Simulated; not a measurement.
## Electronic structure of CsBr in real space

```
CELL_PARAMETERS angstrom
4.25385 -4.25385 0.00000
4.31814 4.31814 0.00000
0.00000 0.00000 4.28600
ATOMIC_POSITIONS crystal
Cs 0.00000 0.00000 0.00000
Cs 0.50000 0.50000 0.00000
Br 0.50000 0.00000 0.50000
Br 0.00000 0.50000 0.50000
```

Space group Cmmm; changed on purpose from its base cell (strain +0.0150 x Voigt [0, 0, 0, 0, 0, 1], atoms carried along).

Method: DFT r2SCAN, scalar-relativistic, plane waves, PAW.

Core electrons are frozen (PAW), and the valence fields are smoothed inside the atomic spheres.

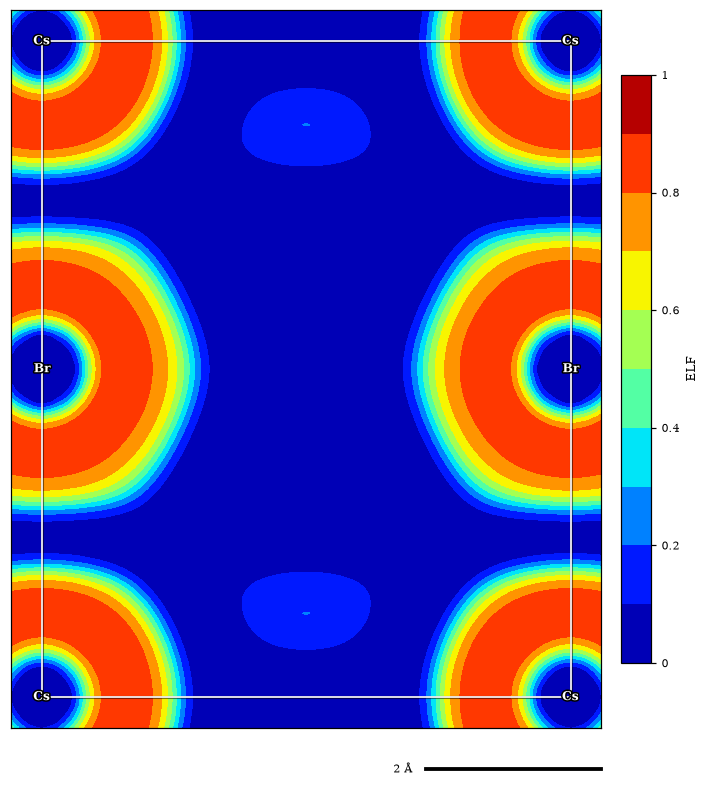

Figure 1. ELF on the (011) plane of the conventional cell.

What does the map show?

Answer.
- Atoms in the plane: Cs and Br.
- The features right at Cs lie inside the PAW spheres, where the map follows smoothed inner orbitals and isn't to be read closely.

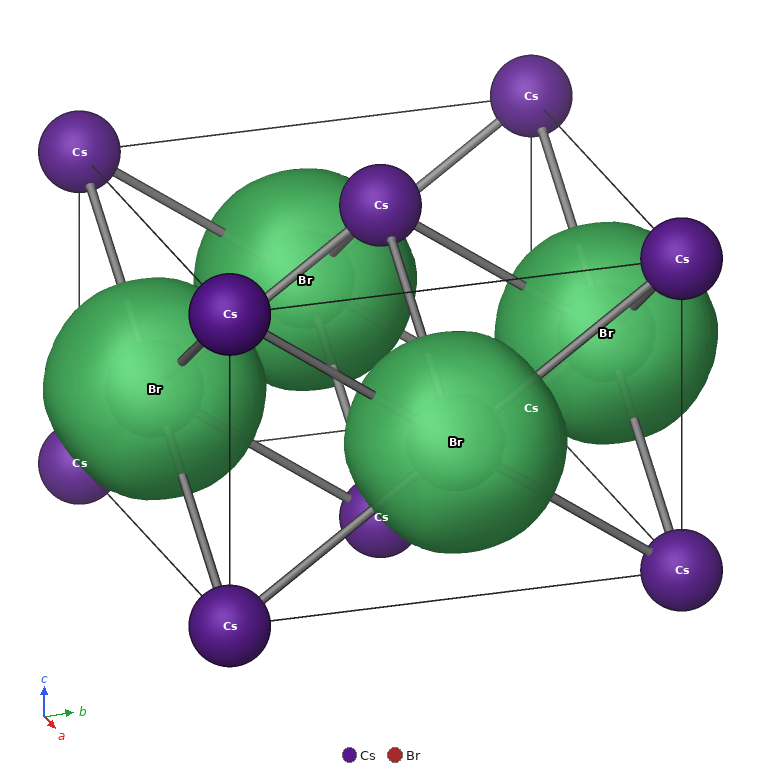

Figure 2. Isosurface of the ELF at 0.7 (green), seen at an oblique angle. Core shells and regions of very low density are left out. Sticks mark near contacts.

Identify the bonds, lone pairs and shells in this picture.

Answer. The ELF exceeds this value in two regions wrapped around Br (the valence shell of each), counted in one cell of 4 atoms. Any copies at cell faces, edges or corners count once. Profiles from the grid: Cs–Br (3.69 Å): the ELF is about 0.05 at the midpoint: an ionic contact with no shared pair.

Does the calculation make it a metal, or give it a gap?

Answer. It is gapped, with a Kohn–Sham gap of 5.3 eV at the computed k-points, an upper bound to the gap of this method.

The r2SCAN single point behind this (2 atoms in its input) took 8.3 s of wall time on one thread of AMD EPYC 7R43 (Zen 3), with a peak memory of 0.56 GiB. Launch command: `dft run input.yaml --threads 1 --pin off --max-ram 2560MiB --backend cpu --events-out ev --progress --plain --runs-dir out`. The host was shared with other jobs. The program was a development build.
